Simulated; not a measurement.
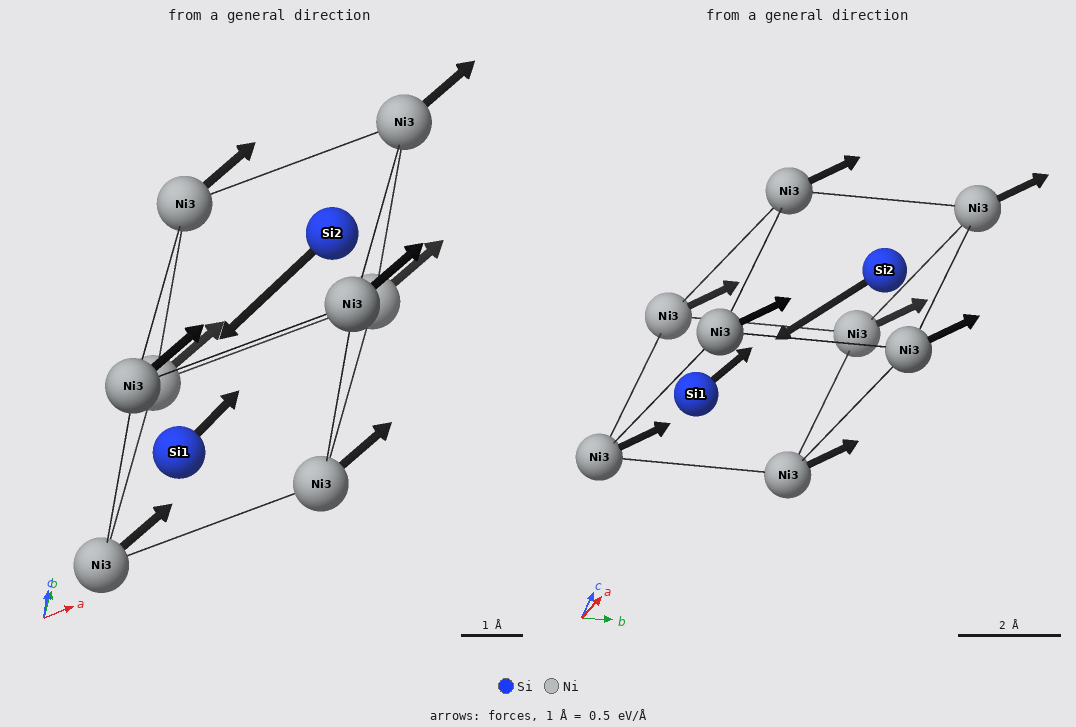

Spheres-only representation of a periodic structure, projected from two general directions. The edges of the simulation cell are marked. The arrows are the computed forces on the atoms.

System: Si2Ni. Level of theory: DFT PBE, scalar-relativistic, plane waves, PAW. Settings were a cutoff energy of 420 eV, k-grid 10×10×10, Gaussian smearing of 0.15 eV, no spin polarisation (a spin-restricted run, not always the ground state).

Q: Is this an equilibrium geometry?

A: No. The atoms still feel forces of up to about 1.1 eV/Å, far above a usual threshold of 0.01 to 0.03 eV/Å.

Q: On which atom is the force largest?

A: Si2, about 1.1 eV/Å.

Q: On average, how strongly is each element pushed?

A: Mean magnitudes: about Si 0.8 eV/Å, Ni 0.58 eV/Å.

The structure was taken from a structure as deposited in the Crystallography Open Database. The cell was then strained or its atoms displaced on purpose. A calculation with the program used it as input.

A run of the PBE single point behind this (3 atoms in its input) needed 27 s of wall time on one thread of Arm Neoverse V2, with a peak memory of 0.62 GiB. The host was shared with other jobs. The program was a development build.
